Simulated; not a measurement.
Input of the run:

```
crystal:
  lattice:
    - [-2.462499446, 2.462499446, 3.6436693974]
    - [2.462499446, -2.462499446, 3.6436693974]
    - [2.462499446, 2.462499446, -3.6436693974]
  atoms:
    - { symbol: Si, position: [0.0, 0.0, 0.0] }
    - { symbol: Si, position: [0.75, 0.25, 0.5] }
    - { symbol: O, position: [0.9742770065, 0.625, 0.8492770065] }
    - { symbol: O, position: [0.375, 0.2242770065, 0.3492770065] }
    - { symbol: O, position: [0.7757229935, 0.125, 0.1507229935] }
    - { symbol: O, position: [0.875, 0.0257229935, 0.6507229935] }
basis:
  ecutwfc: 420
kpoints:
  mp_grid: { grid: [8, 8, 8] }
  band_path:
    path:
      - [[0.0, 0.0, 0.0], [0.0, 0.0, 0.5], [0.25, 0.25, 0.25], [0.0, 0.5, 0.0], [0.0, 0.0, 0.0], [0.5, 0.5, -0.5], [0.36418639, 0.63581361, -0.36418639]]
      - [[-0.36418639, 0.36418639, 0.36418639], [0.0, 0.0, 0.0]]
      - [[0.0, 0.0, 0.5], [-0.22837279, 0.22837279, 0.5]]
      - [[0.5, 0.5, -0.22837279], [0.5, 0.5, -0.5]]
    npoints: 14
hamiltonian:
  xc: lda
scf:
  occupations: { method: gaussian, width: 0.02 }
  n_extra_bands: 15
output:
  forces: true
  stress: true
  eigenvalues: true
  populations: true
  dos: { projected: true, de: 0.02, nscf_kmesh: { grid: [12, 12, 12] } }
  bader: true
  write_density: true
  write_potential: true
  elf: true
  volumetric_format: npy
```

Command:
```bash
dft run input.yaml --threads 1 --pin off --max-ram 2560MiB --backend cpu --events-out ev --progress --plain --runs-dir out
```

What will the band structure and density of states look like? The path is Γ–X–P–N–Γ–M–S|S0–Γ|X–R|G–M.

The bands leave a gap. The gap along this path is 5.76 eV and direct: both edges lie at Γ. Two bands meet at the valence-band top at Γ: it is doubly degenerate (spin aside). The top valence band spans 0.5 eV and the lowest conduction band 3.6 eV. The direct gaps are 9.31 eV at X, 8.31 eV at N and 9.05 eV at M.

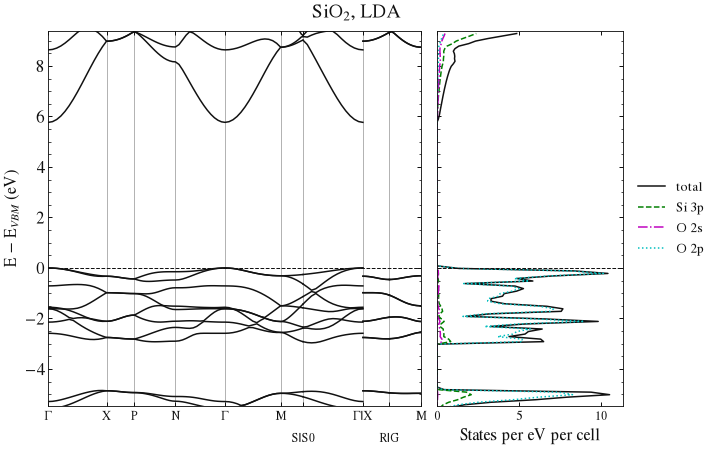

Band structure and density of states. Energies are counted from the top of the valence band. The partial curves are projected on Löwdin-orthogonalised atomic shells.

Time and hardware: a run of the LDA single point behind this (6 atoms in its input) needed 4.2 min on one thread of Intel Xeon at 2.5 GHz (Skylake/Cascade Lake), with a peak memory of 0.52 GiB. The host was shared, so the time is rough. The program was a development build.
